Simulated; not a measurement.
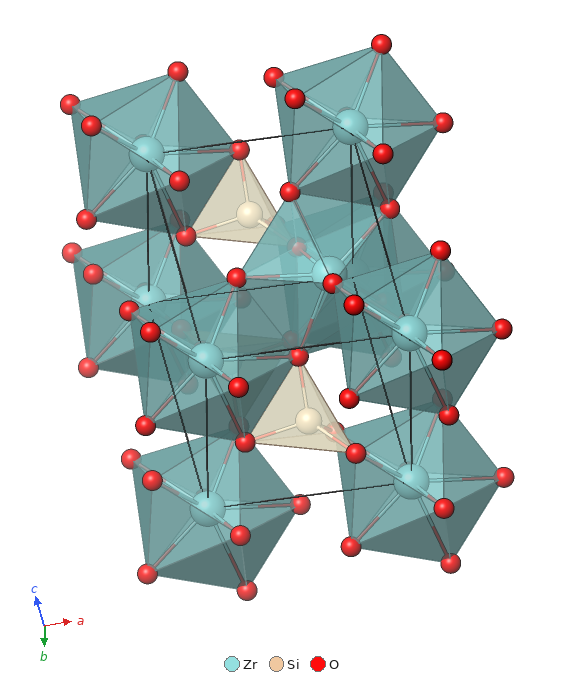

Drawn in the polyhedral manner and seen from a general direction. The simulation cell is drawn as a box. Some atoms of the next cells are drawn as well.

The calculation's input:
```yaml
crystal:
  lattice:
    - [-3.3117828759, 3.3117828759, 2.994283887]
    - [3.3117828759, -3.3117828759, 2.994283887]
    - [3.3117828759, 3.3117828759, -2.994283887]
  atoms:
    - { symbol: Zr, position: [0.75, 0.25, 0.5] }
    - { symbol: Zr, position: [0.0, 0.0, 0.0] }
    - { symbol: Si, position: [0.25, 0.75, 0.5] }
    - { symbol: Si, position: [0.5, 0.5, 0.0] }
    - { symbol: O, position: [0.136876766, 0.3209057099, 0.8159710561] }
    - { symbol: O, position: [0.0709057099, 0.7549346539, 0.6840289439] }
    - { symbol: O, position: [0.5049346539, 0.3209057099, 0.1840289439] }
    - { symbol: O, position: [0.0709057099, 0.386876766, 0.3159710561] }
    - { symbol: O, position: [0.613123234, 0.9290942901, 0.6840289439] }
    - { symbol: O, position: [0.6790942901, 0.863123234, 0.1840289439] }
    - { symbol: O, position: [0.2450653461, 0.9290942901, 0.3159710561] }
    - { symbol: O, position: [0.6790942901, 0.4950653461, 0.8159710561] }
kpoints:
  mp_grid: { grid: [6, 6, 6] }
  band_path:
    path:
      - [0.0, 0.0, 0.0]
      - [0.0, 0.0, 0.5]
      - [-0.5, 0.5, 0.5]
      - [0.4543629875, 0.4543629875, -0.4543629875]
      - [-0.4543629875, 0.5456370125, 0.4543629875]
      - [0.25, 0.25, 0.25]
      - [0.0, 0.5, 0.0]
      - [0.052083, 0.052083, -0.052083]
      - [0.177083, 0.34375, 0.239583]
    npoints: 1
hamiltonian:
  xc: pbe
scf:
  occupations: { method: fixed }
  n_extra_bands: 14
magnetization:
  noncollinear: true
  spin_orbit: true
output:
  forces: true
  stress: true
  eigenvalues: true
```
Run as:
```sh
dft run input.yaml --threads 4 --pin off --max-ram 7372MiB --backend cpu --events-out ev --progress --plain --runs-dir out
```

Computational set-up: DFT, PBE with spin-orbit coupling, plane waves, PAW, wavefunction cutoff 420 eV, k-point mesh 6×6×6, no moments seeded, so the run stays non-magnetic, spinor wavefunctions.

Q: How large a gap does the method give, if there is one?

A: An insulator at this level, with a gap of 4.68 eV, indirect; the smallest direct gap is 4.92 eV.

Q: What is the computed pressure?

A: The computed pressure is 5.3 GPa (compressed: it would expand).

The initial geometry was a structure as deposited in the Crystallography Open Database. Earlier steps of the study may have refined or changed the cell and positions. A calculation with the program used it as input.

At this level of theory the cell isn't at rest (compressed, at 5 GPa), so its distances can differ from those at equilibrium, the more so the softer the solid.

Run time: the run behind this (12 atoms in its input) took 37 s of wall time on 4 threads of Arm Neoverse V1, with a peak memory of 1.4 GiB. The host was shared, so the time is rough. The program was a development build.
